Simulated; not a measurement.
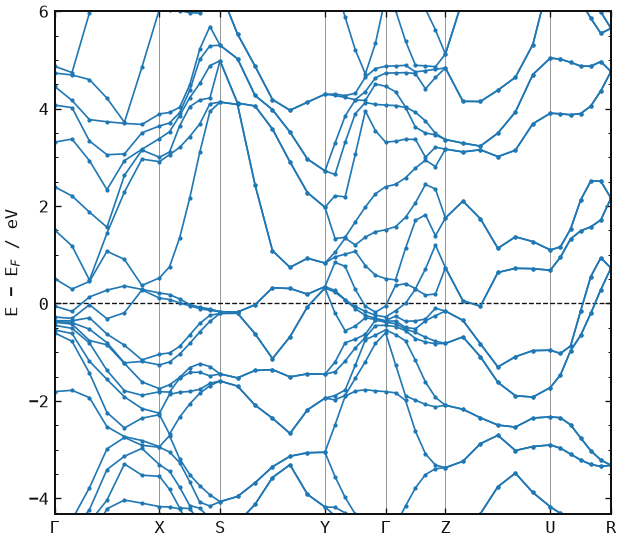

Band structure. Energies are counted from the Fermi level. The path runs straight from each named point to the next. The path has few k points, so lines between them are rough.

Which Bravais lattice do the labels of the path belong to?

Answer. A primitive orthorhombic lattice: the path Γ–X–S–Y–Γ–Z–U–R runs through the special points of its Brillouin zone.

Calculation on W, space group Pbcm, 4 atoms in the cell; a = 2.81 Å, b = 4.86 Å, c = 4.92 Å, α = 90.00°, β = 90.00°, γ = 90.00°.

Method: LDA, all-electron LAPW, no spin polarisation, no spin-orbit coupling, 9×6×6 k mesh, Fermi-Dirac smearing of 0.05 eV.

Does this material conduct, going by its bands?

Answer. A metal: bands cross the Fermi level along this path.

Which levels at R lie nearest to the Fermi level?

Answer. At R the nearest levels lie 3.32 eV below and 0.73 eV above the Fermi level.

Spin-orbit coupling is left out, which matters for W. The k mesh is thin for a metal, so its Fermi level is uncertain. The cell is at −16 GPa in this functional. This isn't the form of W at room conditions, which is bcc. Bands are joined in order of energy, so crossings between the computed points show as kinks or gaps. In reduced coordinates of the cell that was run, X is (0.5, 0, 0), S is (0.5, 0.5, 0), Y is (0, 0.5, 0), Z is (0, 0, 0.5), U is (0.5, 0, 0.5) and R is (0.5, 0.5, 0.5).

Cost: the LDA band structure behind this (4 atoms in its input) needed 1.7 min of wall time on 2 threads of Arm Neoverse V2, with a peak memory of 1.1 GiB. Launch command: `dft run input.yaml --threads 2 --pin off --max-ram 8192MiB --backend cpu --events-out ev --progress --plain --runs-dir out`. The host was shared, and the program was a development build.
